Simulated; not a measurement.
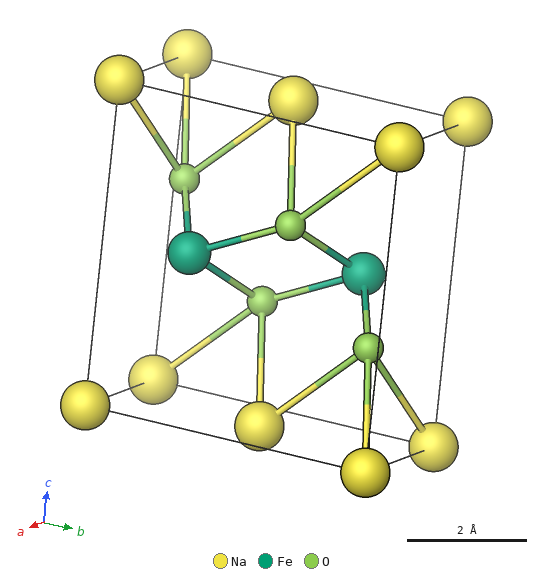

This ball-and-stick model is shown slightly off an axis. The cell (the run's own, in a reduced setting) is drawn as a box.

```cif
data_structure
_symmetry_space_group_name_H-M 'P 1'
_symmetry_Int_Tables_number 1
_cell_length_a 2.9905
_cell_length_b 5.1797
_cell_length_c 5.5377
_cell_angle_alpha 98.968
_cell_angle_beta 105.665
_cell_angle_gamma 90.000
_cell_volume 81.50
loop_
_atom_site_label
_atom_site_type_symbol
_atom_site_fract_x
_atom_site_fract_y
_atom_site_fract_z
_atom_site_occupancy
Na1 Na 0.00000 0.00000 0.00000 1
Na2 Na 0.50000 0.50000 0.00000 1
Fe1 Fe 0.25000 0.75000 0.50000 1
Fe2 Fe 0.75000 0.25000 0.50000 1
O1 O 0.66700 0.88900 0.33400 1
O2 O 0.16700 0.38900 0.33400 1
O3 O 0.83300 0.61100 0.66600 1
O4 O 0.33300 0.11100 0.66600 1
```

Theory: DFT, PAW plane waves, r2SCAN. Numerical settings: E_cut = 500 eV, k-points about 0.35 Å⁻¹ apart, Gaussian smearing of 0.051 eV, collinear spins.

### Predict the magnetic state of this cell.

In the lowest state found: antiferromagnetic (within this cell). Site moments: 1 Fe +3.7 μB and 1 Fe −3.7 μB. The net spin moment of the whole cell is 0.0 μB.

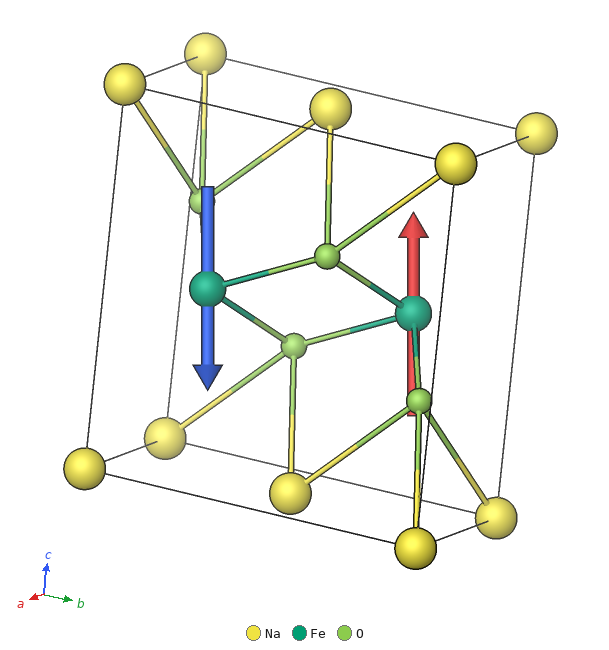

Arrows are the site magnetic moments above 0.25 μB (those induced on non-metal atoms are left out); longer means larger, and red and blue are up and down (without spin-orbit coupling the axis itself is arbitrary).

The model is a structure as deposited in the Crystallography Open Database, scaled to 97.2 % of the listed volume; its atoms and cell weren't optimised. A calculation with the program used it as input.

At this level of theory the cell isn't at rest (compressed, at 22 GPa), so its distances can differ from those at equilibrium, the more so the softer the solid, and its magnetic state may change on relaxation.

The run behind this (8 atoms in its input) took 3.4 min on one thread (processor not recorded). The program was a development build.
